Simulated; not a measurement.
# GaN: a changed input and its effect

System: GaN (slab, 16 atoms in the cell).
Method of run A: DFT PBE+D3(BJ), scalar-relativistic, plane waves, PAW, PAW set soft_1, no spin polarisation.

The structure derives from a Materials Project entry. Text and figures count atoms from 1; the logs count them from 0 in places.

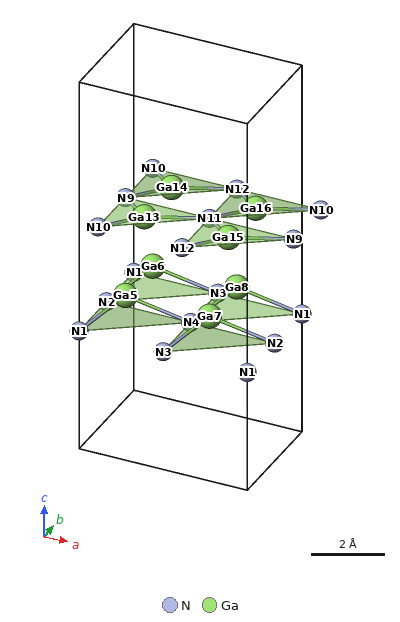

**Figure 1.** The input geometry (polyhedral view of the cell of the calculation, with the vacuum cut short, seen slightly off an axis; polyhedra are completed across the faces of the cell; atoms are numbered from 1 in the order of the input). An atom can appear more than once, as a periodic image.

**Input, run A**
```yaml
crystal:
  lattice:
    - [6.3894493824, 0.0, 0.0]
    - [-3.1947246912, 5.5334254814, 0.0]
    - [0.0, 0.0, 20.8382304314]
  atoms:
    - { symbol: "N", position: [0.0, 0.0, 0.191954879] }
    - { symbol: "N", position: [0.0, 0.5, 0.191954879] }
    - { symbol: "N", position: [0.5, 0.0, 0.191954879] }
    - { symbol: "N", position: [0.5, 0.5, 0.191954879] }
    - { symbol: Ga, position: [0.1666666667, 0.3333333333, 0.2232493043] }
    - { symbol: Ga, position: [0.1666666667, 0.8333333333, 0.2232493043] }
    - { symbol: Ga, position: [0.6666666667, 0.3333333333, 0.2232493043] }
    - { symbol: Ga, position: [0.6666666667, 0.8333333333, 0.2232493043] }
    - { symbol: "N", position: [0.1666666667, 0.3333333333, 0.3569511555] }
    - { symbol: "N", position: [0.1666666667, 0.8333333333, 0.3569511555] }
    - { symbol: "N", position: [0.6666666667, 0.3333333333, 0.3569511555] }
    - { symbol: "N", position: [0.6666666667, 0.8333333333, 0.3569511555] }
    - { symbol: Ga, position: [0.3333333333, 0.1666666667, 0.3535997815] }
    - { symbol: Ga, position: [0.3333333333, 0.6666666667, 0.3535997815] }
    - { symbol: Ga, position: [0.8333333333, 0.1666666667, 0.3535997815] }
    - { symbol: Ga, position: [0.8333333333, 0.6666666667, 0.3535997815] }
basis:
  ecutwfc: 420
kpoints:
  mp_grid: { grid: [6, 6, 1] }
hamiltonian:
  xc: pbe
  pseudopotentials: { kind: paw, paw: { folder: soft_1 } }
  dispersion: d3bj
scf:
  occupations: { method: gaussian, width: 0.05 }
output:
  forces: true
  eigenvalues: true
efield:
  axis: 3
  dipole_correction: true
  ramp_width: 0.04
```

Launched with:
```bash
dft run input.yaml --threads 4 --pin off --max-ram 12288MiB --backend cpu --events-out ev --progress --plain --runs-dir out
```

Hardware: 4 threads of Arm Neoverse V1, 24 GiB of memory available, shared host.

**Output, shortened to warnings, some set-up lines, iterations and results (run A)**
```
Basis set: ecut = 420 eV, 14445 PW (Γ), exchange–correlation on 90×90×288 points (8 copies of the dense FFT grid, shifted against one another)
Symmetry: 24 space group operations
k-points: 7 of 36 (time reversal used)
Initial density: superposition of atomic densities (neutral atoms: chi_scale 0, normalization atom)
[...]
SCF iter   1: F=—  HF=-33355.535585 eV  |F-HF|=—  |Δ(HF+E_count)|=         —  Δρ=8.46e-2  dr2=7.63e1  ethr=3.10e-3  p=-0.000 e·Å  D=-9.42e-7 V/Å  ΔV_dip=0.00 eV  …
SCF iter   2: F=—  HF=-33342.599662 eV  |F-HF|=—  |Δ(HF+E_count)|=    1.29e1  Δρ=5.64e-2  dr2=4.96e1  ethr=3.10e-3  p=1.168 e·Å  D=2.87e-1 V/Å  ΔV_dip=-5.98 eV  …
SCF iter   3: F=—  HF=-33337.301613 eV  |F-HF|=—  |Δ(HF+E_count)|=    5.30e0  Δρ=1.33e-2  dr2=2.40e0  ethr=3.10e-3  p=0.391 e·Å  D=9.59e-2 V/Å  ΔV_dip=-2.00 eV  …
SCF iter   4: F=—  HF=-33337.155985 eV  |F-HF|=—  |Δ(HF+E_count)|=   1.46e-1  Δρ=7.97e-3  dr2=2.03e0  ethr=1.66e-3  p=0.976 e·Å  D=2.40e-1 V/Å  ΔV_dip=-5.00 eV  …
SCF iter   5: F=—  HF=-33336.994676 eV  |F-HF|=—  |Δ(HF+E_count)|=   1.61e-1  Δρ=5.11e-3  dr2=8.84e-1  ethr=1.41e-3  p=0.880 e·Å  D=2.16e-1 V/Å  ΔV_dip=-4.50 eV  …
SCF iter   6: F=—  HF=-33336.888750 eV  |F-HF|=—  |Δ(HF+E_count)|=   1.06e-1  Δρ=1.16e-3  dr2=6.32e-2  ethr=6.14e-4  p=0.791 e·Å  D=1.94e-1 V/Å  ΔV_dip=-4.05 eV  …
SCF iter   7: F=—  HF=-33336.878969 eV  |F-HF|=—  |Δ(HF+E_count)|=   9.78e-3  Δρ=3.91e-4  dr2=1.15e-3  ethr=4.39e-5  p=0.744 e·Å  D=1.83e-1 V/Å  ΔV_dip=-3.81 eV  …
SCF iter   8: F=—  HF=-33336.878927 eV  |F-HF|=—  |Δ(HF+E_count)|=   4.15e-5  Δρ=1.41e-4  dr2=6.77e-5  ethr=8.00e-7  p=0.745 e·Å  D=1.83e-1 V/Å  ΔV_dip=-3.81 eV  …
SCF iter   9: F=—  HF=-33336.878959 eV  |F-HF|=—  |Δ(HF+E_count)|=   3.11e-5  Δρ=1.91e-5  dr2=2.53e-6  ethr=4.70e-8  p=0.746 e·Å  D=1.83e-1 V/Å  ΔV_dip=-3.82 eV  …
SCF iter  10: F=—  HF=-33336.878960 eV  |F-HF|=—  |Δ(HF+E_count)|=   1.39e-6  Δρ=6.30e-6  dr2=2.59e-7  ethr=1.75e-9  p=0.746 e·Å  D=1.83e-1 V/Å  ΔV_dip=-3.82 eV  …
SCF iter  11: F=—  HF=-33336.878960 eV  |F-HF|=—  |Δ(HF+E_count)|=   1.98e-7  Δρ=2.76e-6  dr2=1.06e-7  ethr=6.94e-11  p=0.746 e·Å  D=1.83e-1 V/Å  ΔV_dip=-3.82 eV  …
SCF iter  12: F=-33336.878960 eV  HF=-33336.878960 eV  |F-HF|=4.85e-8  |Δ(HF+E_count)|=   2.55e-8  Δρ=6.40e-7  dr2=3.15e-9  ethr=6.94e-11  p=0.746 e·Å  D=1.83e-1 V/Å  …
SCF 1 converged in 12 iterations: F = -33336.878960 eV  dr2 = 3.15e-9
SCF converged after 12 iterations
Free energy (F): -33336.878960 eV
Harris-Foulkes:  -33336.878960 eV  (|F-HF|=4.85e-8)
Internal energy: -33336.878957 eV  (E = F + TS)
E sigma→0 (E₀):  -33336.878959 eV
Entropy (-TS):   -0.000003 eV (-0.000 meV/atom)
Fermi energy:    -1.023748 eV
Dipole field:    D = 0.183208 V/Å  (p = 0.745936 e·Å, saw-weighted, corrected)
Work function:   Φ+ = 3.0109 eV   Φ− = 6.8286 eV
Levels:          The Fermi level and band energies are counted from a zero that moves with the ramp; work functions are not
--- Per-component energies (eV) ---
  E_band       = -1741.577626
  E_kinetic    = 1896.305438
  E_local      = -115140.873822  (includes V_loc(G=0)·N_el)
  E_nonlocal   = -446.328042
  E_hartree    = 58219.315576
  E_xc         = -969.473422
  E_vxc        = -1033.815161  (∫ρ·V_xc dr)
  E_paw        = -16973.940167  (= ΣΔE_a)
  E_vpaw       = -3450.089205  (= ΣTr[D̂ρ^β])
  E_aug_tail   = 0.005330  (compensation charges beyond the density's cutoff)
  E_efield     = 0.068331  (sawtooth field / dipole correction)
  E_vefield    = -5.410651  (∫n·V_field dr)
  E_ewald      = 40080.350535
  E_disp       = -2.308713  (pairwise vdW)
  E_smearing   = -0.000003  (= −TS)
  E_closure    = -0.000000  (closes the sum)
  Σ components = -33336.878960   (vs F -33336.878960, Δ=0.00e0)
--- Forces (eV/Å), atoms counted from 1 ---
  atom   1  N      0.00000000    -0.00000000     2.87448465
  atom   2  N      0.00000000    -0.00000000     2.87448465
  atom   3  N      0.00000000    -0.00000000     2.87448465
  atom   4  N      0.00000000    -0.00000000     2.87448465
  atom   5  Ga    -0.00000000    -0.00000000    -2.89162377
  atom   6  Ga    -0.00000000    -0.00000000    -2.89162377
  atom   7  Ga    -0.00000000    -0.00000000    -2.89162377
  atom   8  Ga    -0.00000000    -0.00000000    -2.89162377
  atom   9  N     -0.00000000    -0.00000000     0.00846832
  atom  10  N     -0.00000000    -0.00000000     0.00846832
  atom  11  N      0.00000000    -0.00000000     0.00846832
  atom  12  N     -0.00000000    -0.00000000     0.00846832
  atom  13  Ga     0.00000000    -0.00000000     0.00865057
  atom  14  Ga     0.00000000    -0.00000000     0.00865057
  atom  15  Ga     0.00000000    -0.00000000     0.00865057
  atom  16  Ga     0.00000000    -0.00000000     0.00865057
  max |Σ_I F_I| component: 8.09e-5 eV/Å
```

For run B the input was changed thus:
```diff
-  ecutwfc: 420
+  ecutwfc: "400 eV"
+accuracy: low
```

What does this change do to the results?

The free energy of run B is 2.1 meV per atom higher, which measures how much it depends on this numerical setting. More plane waves can only lower the energy of a fixed Hamiltonian, so the higher cutoff gives the lower value. The SCF takes 11 iterations against 12. The plane waves at Γ go from 14445 to 13447.

**Output, shortened to warnings, some set-up lines, iterations and results (run B)**
```
Warning: basis.ecutwfc = 400 eV is below the records' recommended 420 eV, and the density's cutoff is lower with it unless basis.ecutrho_ratio is high enough to keep the records' density cutoff: compare with a run at a higher cutoff
Basis set: ecut = 400 eV, 13447 PW (Γ), exchange–correlation on 90×90×288 points (8 copies of the dense FFT grid, shifted against one another)
Symmetry: 24 space group operations
k-points: 7 of 36 (time reversal used)
Initial density: superposition of atomic densities (neutral atoms: chi_scale 0, normalization atom)
[...]
SCF iter   1: F=—  HF=-33355.491937 eV  |F-HF|=—  |Δ(HF+E_count)|=         —  Δρ=8.46e-2  dr2=7.63e1  ethr=3.10e-3  p=-0.000 e·Å  D=-3.14e-6 V/Å  ΔV_dip=0.00 eV  …
SCF iter   2: F=—  HF=-33342.558949 eV  |F-HF|=—  |Δ(HF+E_count)|=    1.29e1  Δρ=5.63e-2  dr2=4.96e1  ethr=3.10e-3  p=1.168 e·Å  D=2.87e-1 V/Å  ΔV_dip=-5.98 eV  …
SCF iter   3: F=—  HF=-33337.263410 eV  |F-HF|=—  |Δ(HF+E_count)|=    5.30e0  Δρ=1.33e-2  dr2=2.36e0  ethr=3.10e-3  p=0.392 e·Å  D=9.63e-2 V/Å  ΔV_dip=-2.01 eV  …
SCF iter   4: F=—  HF=-33337.122142 eV  |F-HF|=—  |Δ(HF+E_count)|=   1.41e-1  Δρ=7.92e-3  dr2=2.03e0  ethr=1.64e-3  p=0.977 e·Å  D=2.40e-1 V/Å  ΔV_dip=-5.00 eV  …
SCF iter   5: F=—  HF=-33336.961486 eV  |F-HF|=—  |Δ(HF+E_count)|=   1.61e-1  Δρ=5.12e-3  dr2=8.87e-1  ethr=1.41e-3  p=0.880 e·Å  D=2.16e-1 V/Å  ΔV_dip=-4.50 eV  …
SCF iter   6: F=—  HF=-33336.855149 eV  |F-HF|=—  |Δ(HF+E_count)|=   1.06e-1  Δρ=1.16e-3  dr2=6.42e-2  ethr=6.16e-4  p=0.791 e·Å  D=1.94e-1 V/Å  ΔV_dip=-4.05 eV  …
SCF iter   7: F=—  HF=-33336.845240 eV  |F-HF|=—  |Δ(HF+E_count)|=   9.91e-3  Δρ=3.91e-4  dr2=1.12e-3  ethr=4.46e-5  p=0.744 e·Å  D=1.83e-1 V/Å  ΔV_dip=-3.81 eV  …
SCF iter   8: F=—  HF=-33336.845198 eV  |F-HF|=—  |Δ(HF+E_count)|=   4.25e-5  Δρ=1.41e-4  dr2=6.74e-5  ethr=7.79e-7  p=0.744 e·Å  D=1.83e-1 V/Å  ΔV_dip=-3.81 eV  …
SCF iter   9: F=—  HF=-33336.845210 eV  |F-HF|=—  |Δ(HF+E_count)|=   1.28e-5  Δρ=1.90e-5  dr2=2.37e-6  ethr=4.68e-8  p=0.746 e·Å  D=1.83e-1 V/Å  ΔV_dip=-3.82 eV  …
SCF iter  10: F=—  HF=-33336.845212 eV  |F-HF|=—  |Δ(HF+E_count)|=   1.36e-6  Δρ=5.18e-6  dr2=1.41e-7  ethr=1.65e-9  p=0.746 e·Å  D=1.83e-1 V/Å  ΔV_dip=-3.82 eV  …
SCF iter  11: F=-33336.845212 eV  HF=-33336.845212 eV  |F-HF|=9.63e-9  |Δ(HF+E_count)|=   2.72e-7  Δρ=2.06e-6  dr2=5.81e-8  ethr=6.94e-11  p=0.746 e·Å  D=1.83e-1 V/Å  …
SCF 1 converged in 11 iterations: F = -33336.845212 eV  dr2 = 5.81e-8
SCF converged after 11 iterations
Free energy (F): -33336.845212 eV
Harris-Foulkes:  -33336.845212 eV  (|F-HF|=9.63e-9)
Internal energy: -33336.845209 eV  (E = F + TS)
E sigma→0 (E₀):  -33336.845211 eV
Entropy (-TS):   -0.000003 eV (-0.000 meV/atom)
Fermi energy:    -1.023879 eV
Dipole field:    D = 0.183203 V/Å  (p = 0.745913 e·Å, saw-weighted, corrected)
Work function:   Φ+ = 3.0112 eV   Φ− = 6.8288 eV
Levels:          The Fermi level and band energies are counted from a zero that moves with the ramp; work functions are not
--- Per-component energies (eV) ---
  E_band       = -1741.466736
  E_kinetic    = 1896.954037
  E_local      = -115140.475984  (includes V_loc(G=0)·N_el)
  E_nonlocal   = -447.422099
  E_hartree    = 58218.768608
  E_xc         = -969.637262
  E_vxc        = -1034.027126  (∫ρ·V_xc dr)
  E_paw        = -16973.146716  (= ΣΔE_a)
  E_vpaw       = -3448.605091  (= ΣTr[D̂ρ^β])
  E_aug_tail   = 0.004057  (compensation charges beyond the density's cutoff)
  E_efield     = 0.068327  (sawtooth field / dipole correction)
  E_vefield    = -5.410495  (∫n·V_field dr)
  E_ewald      = 40080.350535
  E_disp       = -2.308713  (pairwise vdW)
  E_smearing   = -0.000003  (= −TS)
  E_closure    = -0.000000  (closes the sum)
  Σ components = -33336.845212   (vs F -33336.845212, Δ=0.00e0)
--- Forces (eV/Å), atoms counted from 1 ---
  atom   1  N      0.00000000    -0.00000000     2.87329383
  atom   2  N      0.00000000    -0.00000000     2.87329383
  atom   3  N      0.00000000    -0.00000000     2.87329383
  atom   4  N      0.00000000    -0.00000000     2.87329383
  atom   5  Ga    -0.00000000    -0.00000000    -2.89117995
  atom   6  Ga    -0.00000000    -0.00000000    -2.89117995
  atom   7  Ga    -0.00000000    -0.00000000    -2.89117995
  atom   8  Ga    -0.00000000    -0.00000000    -2.89117995
  atom   9  N      0.00000000    -0.00000000     0.00899356
  atom  10  N      0.00000000    -0.00000000     0.00899356
  atom  11  N      0.00000000    -0.00000000     0.00899356
  atom  12  N     -0.00000000    -0.00000000     0.00899356
  atom  13  Ga    -0.00000000    -0.00000000     0.00883854
  atom  14  Ga    -0.00000000    -0.00000000     0.00883854
  atom  15  Ga    -0.00000000    -0.00000000     0.00883854
  atom  16  Ga     0.00000000    -0.00000000     0.00883854
  max |Σ_I F_I| component: 2.16e-4 eV/Å
```

**The two runs side by side**

| quantity | run A | run B |
| --- | --- | --- |
| outcome | converged | converged |
| free energy per atom (eV) | −2083.5549 | −2083.5528 |
| gap on the mesh (eV) | 0.26 | 0.26 |
| work function (eV) | 3.01 | – |
| largest force (eV/Å) | 2.892 | 2.891 |
| SCF iterations | 12 | 11 |
| irreducible k-points | 7 | 7 |
| plane waves at Γ | 14445 | 13447 |
| wall time (shared host) | 15 s | 12 s |

For run B: These settings are looser than, or depart from, a standard set-up, so the numbers are not reference values for this system. Warnings: the cutoff is below the recommended one. The input asks for low accuracy. The mesh needn't hold the band edges, so the true gap of this method can differ.
